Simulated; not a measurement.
**Energy of SnS along an even scaling of the cell**

System: SnS (F-43m, 2 atoms in the cell).
Method: Kohn-Sham DFT of a periodic cell, PBE0, built-in PAW, no spin polarisation.

The 6 runs differ only in the geometry, by an even scaling of the cell at fixed fractional positions. The structure derives from a Materials Project entry.

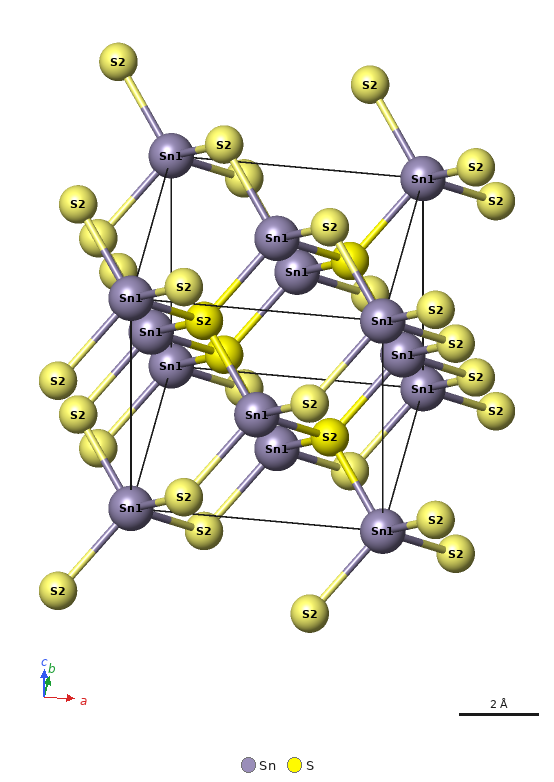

Figure 1. The structure of run 4 (ball-and-stick view of the cell 4 times as large as that of the calculation, set on its symmetry axes, seen at an oblique angle; neighbours outside the cell are drawn fainter; atoms are numbered from 1 in the order of the input).

### Input of run 4
```yaml
crystal:
  lattice:
    - [0.0, 3.265142, 3.265142]
    - [3.265142, 0.0, 3.265142]
    - [3.265142, 3.265142, 0.0]
  atoms:
    - { symbol: Sn, position: [0.0, 0.0, 0.0] }
    - { symbol: S, position: [0.25, 0.25, 0.25] }
hamiltonian:
  xc: pbe0
  pseudopotentials: { kind: paw }
kpoints:
  mp_grid: { grid: [4, 4, 4] }
scf:
  occupations: { method: fermi_dirac, width: 0.05 }
output:
  forces: true
  stress: true
  eigenvalues: true
```

Command:
```bash
dft run input.yaml --threads 2 --pin off --max-ram 5632MiB --backend cpu --events-out ev --progress --plain --runs-dir out
```

Run 3 differs from it as follows:
```diff
-    - [0.0, 3.265142, 3.265142]
-    - [3.265142, 0.0, 3.265142]
-    - [3.265142, 3.265142, 0.0]
+    - [0.0, 3.243227635, 3.243227635]
+    - [3.243227635, 0.0, 3.243227635]
+    - [3.243227635, 3.243227635, 0.0]
```

### Results, with one run withheld

```csv
run,volume per atom (Å³),"free energy per atom, from the lowest run given (meV)",pressure (GPa),gap on the mesh (eV)
1,32.722,6.02,1.76,0.92
2,33.418,0.35,0.85,1.02
3,34.114,?,?,?
4,34.810,0.00,−0.72,1.18
5,35.506,4.65,−1.40,1.26
6,36.203,12.08,−2.02,1.33
```

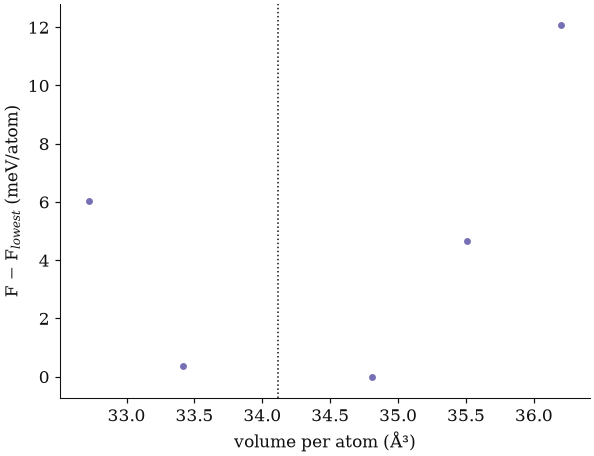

Figure 2. Free energy per atom of the runs given; the dotted line marks run 3.

What should run 3 give?

A cubic polynomial in V^(−2/3) (the Birch–Murnaghan form), fitted to the 5 runs given, misses them by at most 0.01 meV per atom. With x = V^(−2/3) − 0.09438 Å⁻², it reads F = −1.1074 − 1324.6 x + 1.0217e+06 x² + 49886 x³ (meV per atom). At run 3 it gives −1.53 meV per atom, and the run itself gives −1.53. The slope of the fit gives a pressure −dF/dV of 0.03 GPa there, and the run prints 0.03 GPa. The fit has its minimum at 34.137 Å³ per atom, where V d²F/dV² gives 38.5 GPa: the bulk modulus at this level, since symmetry fixes the shape and the positions. The gap on the mesh goes, without turning, from 0.92 eV in run 1 to 1.33 eV in run 6; run 3 has 1.10 eV. These are gaps of this functional on this mesh, which can miss the band edges; they aren't the measured gap.

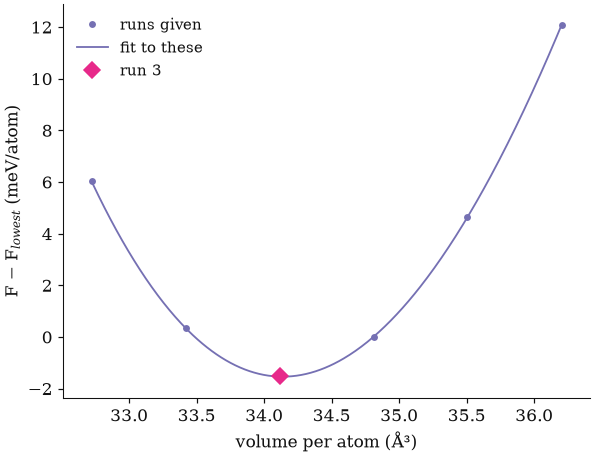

Figure 3. The fit and the withheld run.

### Output, shortened to warnings, some set-up lines, iterations and results (run 3)
```
Warning: output.stress: scf.convergence.dr2_threshold = 1e-7 eV (the SCF's general default) is looser than the 2e-10 eV advised for a printed stress (1e-10 eV for each atom of the cell: 2). What an SCF threshold leaves in a stress goes as its square root, and in the free energy as the threshold itself, and one threshold admits the most on a small cell: of the crystals measured, under no hybrid …
Warning: output.stress: scf.exx.energy_threshold = 1e-6 eV is looser than the 2e-8 eV advised for a stress under a hybrid functional (1e-8 eV for each atom of the cell: 2). Every SCF of the exchange loop can meet its threshold on dr2 while the loop round them stops early: no threshold on dr2 bounds what that leaves in the stress. Set scf.exx.energy_threshold to 2e-8 eV or tighter. The threshold …
Basis set: ecut = 420 eV, 1363 PW (Γ), exchange–correlation on 64×64×64 points (8 copies of the dense FFT grid, shifted against one another)
Symmetry: 24 space group operations
k-points: 8 of 64 (time reversal used)
Initial density: superposition of atomic densities (neutral atoms: chi_scale 0, normalization atom), corrected by the library's trained network
[...]
SCF iter   1: F=—  HF=-6926.635968 eV  |F-HF|=—  |Δ(HF+E_count)|=         —  Δρ=1.44e-3  dr2=3.37e-3  ethr=1.77e-3  ⟨swp⟩=10.2  Hψ=510  notcnv=0
SCF iter   2: F=—  HF=-6926.637306 eV  |F-HF|=—  |Δ(HF+E_count)|=   1.34e-3  Δρ=1.05e-3  dr2=1.17e-3  ethr=1.69e-5  ⟨swp⟩=4.2  Hψ=323  notcnv=0  defer=3
SCF iter   3: F=—  HF=-6926.637112 eV  |F-HF|=—  |Δ(HF+E_count)|=   1.94e-4  Δρ=4.82e-4  dr2=2.45e-4  ethr=5.84e-6  ⟨swp⟩=3.2  Hψ=217  notcnv=0  defer=2
SCF iter   4: F=—  HF=-6926.637626 eV  |F-HF|=—  |Δ(HF+E_count)|=   5.14e-4  Δρ=1.68e-4  dr2=3.32e-5  ethr=1.22e-6  ⟨swp⟩=3.5  Hψ=252  notcnv=0  defer=2
SCF iter   5: F=—  HF=-6926.637650 eV  |F-HF|=—  |Δ(HF+E_count)|=   2.36e-5  Δρ=8.34e-5  dr2=4.70e-6  ethr=1.66e-7  ⟨swp⟩=3.5  Hψ=232  notcnv=0  defer=2
[... 17 lines ...]
SCF iter   4: F=—  HF=-6930.455252 eV  |F-HF|=—  |Δ(HF+E_count)|=   1.26e-7  Δρ=7.48e-6  dr2=1.32e-7  ethr=7.13e-10  ⟨swp⟩=4.0  Hψ=304  notcnv=0
SCF iter   5: F=—  HF=-6930.455252 eV  |F-HF|=—  |Δ(HF+E_count)|=   2.55e-8  Δρ=1.06e-6  dr2=8.00e-8  ethr=2.87e-10  ⟨swp⟩=3.1  Hψ=222  notcnv=0
SCF iter   6: F=—  HF=-6930.455252 eV  |F-HF|=—  |Δ(HF+E_count)|=   3.94e-7  Δρ=4.43e-6  dr2=2.24e-8  ethr=4.79e-12  ⟨swp⟩=5.2  Hψ=426  notcnv=0  defer=1
SCF iter   7: F=-6930.455252 eV  HF=-6930.455252 eV  |F-HF|=3.27e-10  |Δ(HF+E_count)|=   6.26e-9  Δρ=6.40e-7  dr2=4.81e-9  ethr=4.79e-12  ⟨swp⟩=4.2  Hψ=268  notcnv=0
SCF 3 converged in 7 iterations: F = -6930.455252 eV  dr2 = 4.81e-9
  Residual-converged pass: ⟨swp⟩=3.0  Hψ=206  notcnv=0  max |occ|·‖R‖ = 2.2e-6 eV (tolerance 2.4e-6 eV)  dr2=4.81e-9  dr2_onsite=5.03e-12  max |Δocc| = 3.0e-14
hybrid outer 2: dexx = +9.647e-7 eV, tail = 1.66e-8 eV, Δε = 4.47e-3 eV (about 1.46e-4 eV left of the loop's levels)
hybrid SCF converged: 2 outer / 15 inner (+9 warm-up), last move |dexx| = 9.65e-7 eV, tail = 1.66e-8 eV
Stability not checked: this state was not tested for a lower state beside it, because the functional holds exact exchange (a hybrid, or Hartree-Fock), whose exchange loop this test does not read (fock_operator; see scf.lower_state_search)
Free energy (F): -6930.455252 eV
Frozen-core exchange: fock
Harris-Foulkes:  -6930.455252 eV  (|F-HF|=3.27e-10)
Internal energy: -6930.455250 eV  (E = F + TS)
E sigma→0 (E₀):  -6930.455251 eV
Entropy (-TS):   -0.000003 eV (-0.001 meV/atom)
Fermi energy:    5.113947 eV
--- Per-component energies (eV) ---
  E_band       = -211.310509
  E_kinetic    = 289.184164
  E_local      = -1418.997401  (includes V_loc(G=0)·N_el)
  E_nonlocal   = -5.570880
  E_hartree    = 750.645789
  E_xc         = -367.490936
  E_vxc        = -141.312195  (∫ρ·V_xc dr)
  E_exx        = -55.281228  (= α·E_x^exact, valence–valence)
  E_paw        = -4792.917241  (= ΣΔE_a)
  E_vpaw       = -325.343738  (= ΣTr[D̂ρ^β])
  E_aug_tail   = 0.000001  (compensation charges beyond the density's cutoff)
  E_ewald      = -1330.212353
  E_core_change = 0.184835  (= ΣΔE_core)
  E_smearing   = -0.000003  (= −TS)
  E_closure    = -0.000000  (closes the sum)
  Σ components = -6930.455252   (vs F -6930.455252, Δ=0.00e0)
--- Forces (eV/Å), atoms counted from 1 ---
  atom   1  Sn    -0.00000000     0.00000000     0.00000000
  atom   2  S      0.00000000    -0.00000000     0.00000000
  max |Σ_I F_I| component: 2.59e-16 eV/Å
--- Stress (GPa, compression-positive) ---
        0.028082      -0.000000      -0.000000
       -0.000000       0.028082       0.000000
       -0.000000       0.000000       0.028082
  P = ⅓ Tr σ = 0.0281 GPa (0.281 kbar)
```

The program warns: the exchange loop's threshold is looser than advised for the stress; the SCF threshold is looser than advised for the printed stress.

Timing: 6 timed runs behind this (PBE0 single point; inputs of 2 atoms) took 10 to 12 s of wall time each (median 11 s), on 2 threads of Arm Neoverse V2. The hosts were shared, and the program was a development build.
